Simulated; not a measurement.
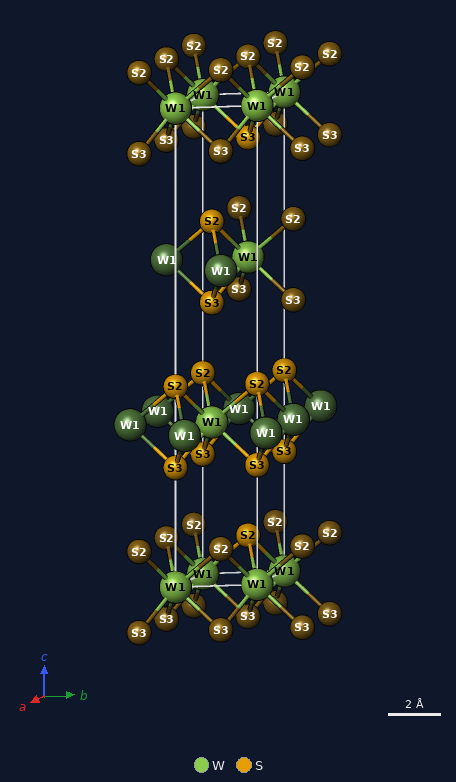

**Figure 1.** The structure (ball-and-stick view of the cell 3 times as large as that of the calculation, set on its symmetry axes, seen slightly off an axis; neighbours outside the cell are drawn fainter; atoms are numbered from 1 in the order of the input). An atom can appear more than once, as a periodic image. Near neighbours in the periodic cell (some may lie outside the picture): W has 6 S at 2.42 to 2.45 Å; S has 3 W at 2.42 to 2.45 Å.

# What a change does: single-point calculation on WS2

System: WS2 (R3m, 3 atoms in the cell).
Method of the first run: Kohn-Sham DFT of a periodic cell, LDA, all-electron LAPW, scalar-relativistic, no spin polarisation.

The structure derives from an entry of the Crystallography Open Database. Text and figures count atoms from 1; the logs count them from 0 in places.

## The input, the first run
```yaml
crystal:
  lattice:
    - [1.5997786986, 0.9236326623, 6.2444391255]
    - [-1.5997786986, 0.9236326623, 6.2444391255]
    - [0.0, -1.8472653246, 6.2444391255]
  atoms:
    - { symbol: W, position: [0.0, 0.0, 0.0] }
    - { symbol: S, position: [0.581, 0.581, 0.581] }
    - { symbol: S, position: [0.7503, 0.7503, 0.7503] }
kpoints:
  mp_grid: { grid: [10, 10, 10] }
scf:
  occupations: { method: fermi_dirac, width: 0.05 }
hamiltonian:
  xc: lda
  pseudopotentials: { kind: all_electron, lapw: { basis_error: 0.002 } }
output:
  forces: true
  stress: true
  eigenvalues: true
```

Launched with:
```bash
dft run input.yaml --threads 2 --pin off --max-ram 6144MiB --backend cpu --events-out ev --progress --plain --runs-dir out
```

Hardware: 2 threads of Arm Neoverse V1, 112 GiB of memory available, shared host.

## Output, shortened to warnings, some set-up lines, iterations and results (the first run)
```
Basis set: ecut = 256.5391626720972 eV, 527 PW (Γ), FFT grids on a1−a3, a2−a3, a3, exchange–correlation at level 2
Symmetry: 6 space group operations
k-points: 116 of 1000 (time reversal used)
Initial density: superposition of atomic densities (chi_scale 0.1, normalization cell, long waves kept (reshape's long-wave potential 0.08 eV rms))
[...]
SCF iter   1: F=—  HF=-460610.957446 eV  |F-HF|=—  |Δ(HF+E_count)|=         —  Δρ=3.63e-2  dr2=7.96e-1  ethr=1.20e-3  ⟨swp⟩=2.0  Hψ=30504  notcnv=0
SCF iter   2: F=—  HF=-460610.668883 eV  |F-HF|=—  |Δ(HF+E_count)|=   2.89e-1  Δρ=1.84e-2  dr2=5.68e-1  ethr=1.20e-3  ⟨swp⟩=2.8  Hψ=13937  notcnv=0
SCF iter   3: F=—  HF=-460610.569469 eV  |F-HF|=—  |Δ(HF+E_count)|=   9.94e-2  Δρ=1.25e-2  dr2=8.88e-2  ethr=8.61e-4  ⟨swp⟩=3.0  Hψ=13995  notcnv=0
SCF iter   4: F=—  HF=-460610.546160 eV  |F-HF|=—  |Δ(HF+E_count)|=   2.33e-2  Δρ=6.41e-3  dr2=2.48e-2  ethr=1.35e-4  ⟨swp⟩=2.0  Hψ=13460  notcnv=0
SCF iter   5: F=—  HF=-460610.538321 eV  |F-HF|=—  |Δ(HF+E_count)|=         —  Δρ=1.52e-3  dr2=1.58e-3  ethr=2.40e-6  ⟨swp⟩=2.0  Hψ=22750  notcnv=0
SCF iter   6: F=—  HF=-460610.538035 eV  |F-HF|=—  |Δ(HF+E_count)|=   2.86e-4  Δρ=3.03e-4  dr2=1.16e-4  ethr=2.40e-6  ⟨swp⟩=2.0  Hψ=12995  notcnv=0
SCF iter   7: F=—  HF=-460610.538017 eV  |F-HF|=—  |Δ(HF+E_count)|=   1.76e-5  Δρ=7.35e-5  dr2=3.89e-6  ethr=1.76e-7  ⟨swp⟩=2.0  Hψ=12995  notcnv=0
SCF iter   8: F=—  HF=-460610.538019 eV  |F-HF|=—  |Δ(HF+E_count)|=   1.13e-6  Δρ=2.70e-5  dr2=4.94e-7  ethr=5.89e-9  ⟨swp⟩=2.6  Hψ=13088  notcnv=0
SCF iter   9: F=—  HF=-460610.538019 eV  |F-HF|=—  |Δ(HF+E_count)|=   1.16e-7  Δρ=8.57e-6  dr2=8.17e-8  ethr=7.48e-10  ⟨swp⟩=3.0  Hψ=13274  notcnv=0
SCF iter  10: F=-460610.538019 eV  HF=-460610.538019 eV  |F-HF|=3.78e-9  |Δ(HF+E_count)|=   7.11e-8  Δρ=4.57e-6  dr2=1.51e-8  ethr=1.24e-10  ⟨swp⟩=2.1  Hψ=12998  notcnv=0
SCF 1 converged in 10 iterations: F = -460610.538019 eV  dr2 = 1.51e-8
SCF converged after 10 iterations
Free energy (F): -460610.538019 eV
Harris-Foulkes:  -460610.538019 eV  (|F-HF|=3.78e-9)
Internal energy: -460610.538018 eV  (E = F + TS)
E sigma→0 (E₀):  -460610.538018 eV
Entropy (-TS):   -0.000000 eV (-0.000 meV/atom)
Fermi energy:    13.750778 eV
--- Per-component energies (eV) ---
  E_band       = -4976.467860
  E_kinetic    = 513196.910007
  E_xc         = -9904.976999
  E_electrostatic = -963902.471026  (all electrons and nuclei)
  E_smearing   = -0.000000  (= −TS)
  E_closure    = 0.000000  (closes the sum)
  E_atoms      = -460585.883651  (free atoms, spherical and without spin; not in F)
  Σ components = -460610.538019   (vs F -460610.538019, Δ=0.00e0)
  Basis errors (estimates in eV, not in F): energy 8.6e-4 per atom: plane waves 7.9e-4 (4.6e-4 summed), levels above the bands 4.8e-71, relativity 9.8e-9, radial functions 6.3e-5, core shells 1.7e-6; eigenvalues (radial functions only) 2.6e-6; not estimated: angular momenta, meshes, grids; target …
--- Forces (eV/Å), atoms counted from 1 ---
  atom   1  W     -0.00000000    -0.00000000    -0.53198810
  atom   2  S      0.00000000     0.00000000     1.17962224
  atom   3  S     -0.00000000    -0.00000000    -0.64765339
  max |Σ_I F_I| component: 1.93e-5 eV/Å
--- Stress (GPa, compression-positive) ---
       -9.348774       0.000000      -0.000000
        0.000000      -9.348774      -0.000000
       -0.000000      -0.000000      -9.473138
  P = ⅓ Tr σ = -9.3902 GPa (-93.902 kbar)
```

The input of the second run differs as follows (lines with − go, lines with + come):
```diff
-  xc: lda
+  xc: pbesol
```

How does the second run compare with the first run?

The total energies belong to different methods, so their difference says nothing on which is more stable or more accurate. The gap on the mesh goes from 1.03 to 1.06 eV. The pressure goes from −9.39 to −6.57 GPa. The largest force goes from 1.180 to 0.996 eV/Å. The functional changes from LDA to PBEsol. Along LDA, PBEsol, PBE and RPBE the binding weakens and the preferred volume grows, so the same cell is under more pressure with the later ones. The number of SCF iterations is the same. The plane waves at Γ go from 527 to 515.

## Output, shortened to warnings, some set-up lines, iterations and results (the second run)
```
Basis set: ecut = 256.0246498135533 eV, 515 PW (Γ), FFT grids on a1−a3, a2−a3, a3, exchange–correlation at level 2
Symmetry: 6 space group operations
k-points: 116 of 1000 (time reversal used)
Initial density: superposition of atomic densities (chi_scale 0.1, normalization cell, long waves kept (reshape's long-wave potential 0.08 eV rms))
[...]
SCF iter   1: F=—  HF=-460768.078083 eV  |F-HF|=—  |Δ(HF+E_count)|=         —  Δρ=3.59e-2  dr2=7.69e-1  ethr=1.16e-3  ⟨swp⟩=2.0  Hψ=30536  notcnv=0
SCF iter   2: F=—  HF=-460767.803719 eV  |F-HF|=—  |Δ(HF+E_count)|=   2.74e-1  Δρ=1.83e-2  dr2=5.66e-1  ethr=1.16e-3  ⟨swp⟩=2.7  Hψ=13914  notcnv=0
SCF iter   3: F=—  HF=-460767.707561 eV  |F-HF|=—  |Δ(HF+E_count)|=   9.62e-2  Δρ=1.24e-2  dr2=8.50e-2  ethr=8.57e-4  ⟨swp⟩=3.0  Hψ=13984  notcnv=0
SCF iter   4: F=—  HF=-460767.687978 eV  |F-HF|=—  |Δ(HF+E_count)|=   1.96e-2  Δρ=6.37e-3  dr2=2.43e-2  ethr=1.29e-4  ⟨swp⟩=2.0  Hψ=13397  notcnv=0
SCF iter   5: F=—  HF=-460767.681635 eV  |F-HF|=—  |Δ(HF+E_count)|=         —  Δρ=1.53e-3  dr2=1.63e-3  ethr=2.47e-6  ⟨swp⟩=2.0  Hψ=22688  notcnv=0
SCF iter   6: F=—  HF=-460767.681580 eV  |F-HF|=—  |Δ(HF+E_count)|=   5.48e-5  Δρ=3.21e-4  dr2=1.44e-4  ethr=2.46e-6  ⟨swp⟩=2.4  Hψ=13046  notcnv=0
SCF iter   7: F=—  HF=-460767.681592 eV  |F-HF|=—  |Δ(HF+E_count)|=   1.21e-5  Δρ=8.34e-5  dr2=5.34e-6  ethr=2.19e-7  ⟨swp⟩=3.0  Hψ=13258  notcnv=0
SCF iter   8: F=—  HF=-460767.681600 eV  |F-HF|=—  |Δ(HF+E_count)|=   8.04e-6  Δρ=2.84e-5  dr2=6.58e-7  ethr=8.09e-9  ⟨swp⟩=3.0  Hψ=13796  notcnv=0
SCF iter   9: F=—  HF=-460767.681602 eV  |F-HF|=—  |Δ(HF+E_count)|=   1.16e-6  Δρ=8.70e-6  dr2=6.69e-8  ethr=9.97e-10  ⟨swp⟩=3.0  Hψ=13913  notcnv=0
SCF iter  10: F=-460767.681602 eV  HF=-460767.681602 eV  |F-HF|=4.25e-8  |Δ(HF+E_count)|=   8.39e-8  Δρ=4.09e-6  dr2=1.13e-8  ethr=1.01e-10  ⟨swp⟩=3.0  Hψ=13593  notcnv=0
SCF 1 converged in 10 iterations: F = -460767.681602 eV  dr2 = 1.13e-8
SCF converged after 10 iterations
Free energy (F): -460767.681602 eV
Harris-Foulkes:  -460767.681602 eV  (|F-HF|=4.25e-8)
Internal energy: -460767.681601 eV  (E = F + TS)
E sigma→0 (E₀):  -460767.681601 eV
Entropy (-TS):   -0.000000 eV (-0.000 meV/atom)
Fermi energy:    13.931610 eV
--- Per-component energies (eV) ---
  E_band       = -4969.956083
  E_kinetic    = 513472.493652
  E_xc         = -10064.109186
  E_electrostatic = -964176.066068  (all electrons and nuclei)
  E_smearing   = -0.000000  (= −TS)
  E_closure    = 0.000000  (closes the sum)
  E_atoms      = -460744.039139  (free atoms, spherical and without spin; not in F)
  Σ components = -460767.681602   (vs F -460767.681602, Δ=0.00e0)
  Basis errors (estimates in eV, not in F): energy 9.2e-4 per atom: plane waves 8.3e-4 (4.8e-4 summed), levels above the bands 4.4e-71, relativity 4.7e-8, radial functions 9.2e-5, core shells 1.7e-6; eigenvalues (radial functions only) 2.6e-6; not estimated: angular momenta, meshes, grids; target …
--- Forces (eV/Å), atoms counted from 1 ---
  atom   1  W     -0.00000000    -0.00000000    -0.54611886
  atom   2  S      0.00000000     0.00000000     0.99608546
  atom   3  S     -0.00000000    -0.00000000    -0.44998640
  max |Σ_I F_I| component: 1.98e-5 eV/Å
--- Stress (GPa, compression-positive) ---
       -6.712210       0.000000      -0.000000
        0.000000      -6.712210      -0.000000
       -0.000000       0.000000      -6.292750
  P = ⅓ Tr σ = -6.5724 GPa (-65.724 kbar)
```

## The two runs side by side

| quantity | the first run | the second run |
| --- | --- | --- |
| outcome | converged | converged |
| free energy per atom (eV) | −153536.8460 | −153589.2272 |
| gap on the mesh (eV) | 1.03 | 1.06 |
| pressure (GPa) | −9.39 | −6.57 |
| largest force (eV/Å) | 1.180 | 0.996 |
| SCF iterations | 10 | 10 |
| irreducible k-points | 116 | 116 |
| plane waves at Γ | 527 | 515 |
| wall time (shared host) | 72 s | 75 s |

For both runs: Spin–orbit coupling is left out, which matters for W. For the first run: The cell is under a tension of 9.4 GPa at this level, so it is not at its volume of zero pressure. For the second run: The cell is under a tension of 6.6 GPa at this level, so it is not at its volume of zero pressure.
